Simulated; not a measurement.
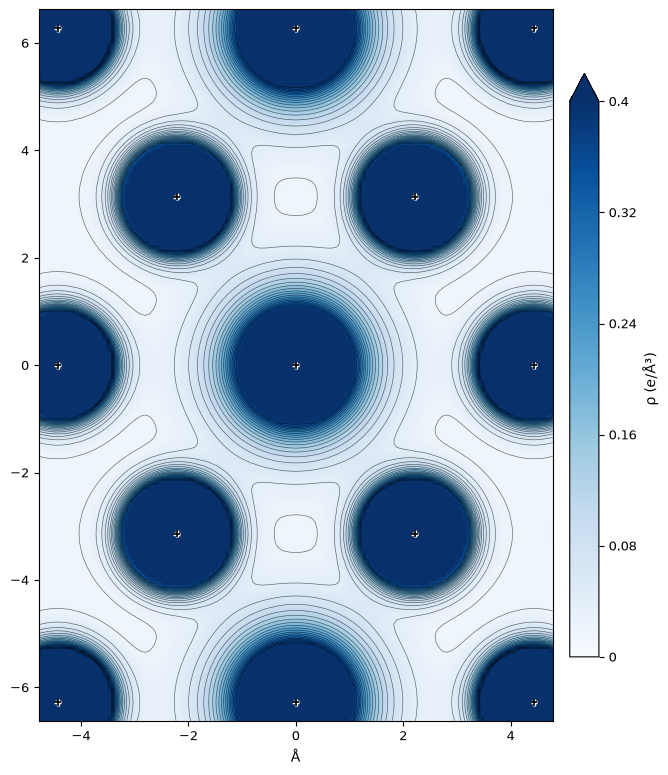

The valence pseudo-density on a plane through atoms (crosses mark nuclei in the plane).

All numbers below come from an electronic-structure code, DFT PBE, scalar-relativistic, plane waves, PAW.

Candidates:
A. K3Sb, a = 8.87 Å, b = 8.87 Å, c = 8.87 Å, α = 90.00°, β = 90.00°, γ = 90.00°. Space group Fm-3m; changed on purpose from its base cell (strained, and its atoms moved where the space group lets them).
B. CaO, a = 3.87 Å, b = 3.88 Å, c = 4.68 Å, α = 90.08°, β = 90.59°, γ = 119.76°. Space group P1; a structure from a database of computed crystals, not necessarily the ambient phase; changed on purpose from its base cell (all atoms moved at random, cell strained at random); not relaxed (largest force 0.4 eV/Å); computed pressure about 9 GPa in this cell.
C. Ba, a = 7.24 Å, b = 5.13 Å, c = 6.86 Å, α = 90.00°, β = 91.15°, γ = 90.00°. Space group C2/c; a structure from a database of computed crystals, not necessarily the ambient phase; changed on purpose from its base cell (strained and moved within a subgroup).

> Which system is this?

Candidate A: K3Sb on the (110) plane of the conventional cell, which holds K and Sb. K–Sb (3.84 Å): the density is about 0.07 e/Å³ at the midpoint, with its minimum of 0.05 e/Å³ about 1.6 Å from K. K–Sb (4.44 Å): the density is about 0.04 e/Å³ at the midpoint, with its minimum of 0.03 e/Å³ about 1.8 Å from K.

Timing: 3 timed runs behind this (PBE single point; inputs of 2 to 4 atoms) took 12 to 76 s of wall time each, on one thread (processor not recorded). Launch command: `dft run input.yaml --threads 1 --pin off --max-ram 1331MiB --backend cpu --events-out ev --progress --plain --runs-dir out`. The program was a development build.
